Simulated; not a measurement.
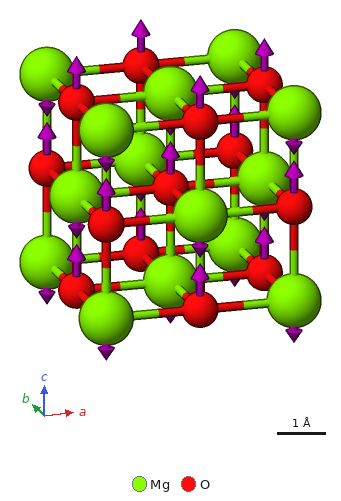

One vibrational mode of crystalline MgO relaxed at 6 GPa at the zone centre. Displacements are drawn as purple arrows; their common scale and sign are arbitrary. The picture is a ball-and-stick view of the conventional cell (4 times the calculation's cell), seen from a free direction. Lengths and directions refer to the drawn axes.

All numbers below come from DFT PBEsol, scalar-relativistic, plane waves, PAW.

Input
```yaml
crystal:
  lattice:
    - [0.0, 2.0823678584, 2.0823678584]
    - [2.0823678584, 0.0, 2.0823678584]
    - [2.0823678584, 2.0823678584, 0.0]
  atoms:
    - { symbol: Mg, position: [0.0, 0.0, 0.0] }
    - { symbol: O, position: [0.5, 0.5, 0.5] }
basis:
  ecutwfc: 420
kpoints:
  mp_grid: { grid: [10, 10, 10] }
hamiltonian:
  xc: pbesol
scf:
  occupations: { method: fixed }
output:
  eigenvalues: true
phonons:
  method: dfpt
  dielectric: true
  rigid_motions: translations
  eigenvectors: true
```

Launched with:
```bash
dft run input.yaml --threads 1 --pin off --max-ram 3072MiB --backend cpu --events-out ev --progress --plain --runs-dir out
```

Frequencies are those without the non-analytic (LO–TO) term.

> Describe the mode and give its frequency.

This is the T₁u mode (triply degenerate; one member of the set is drawn) at 421 cm⁻¹, the only optical level, infrared-active by symmetry. The O sublattice moves against the Mg sublattice, along c; it stretches the shortest Mg–O bonds (2.08 Å); the kinetic energy is shared as O 60 %, Mg 40 %. Its infrared intensity is 28 (D/Å)²/amu for the set. The value is the transverse one; the longitudinal partner lies at 719 cm⁻¹.

The PBEsol phonon run behind this took 8.9 s (wall time) on one thread of Arm Neoverse V2, with a peak memory of 0.35 GiB. The host was shared, so the time is rough. The program was a development build.
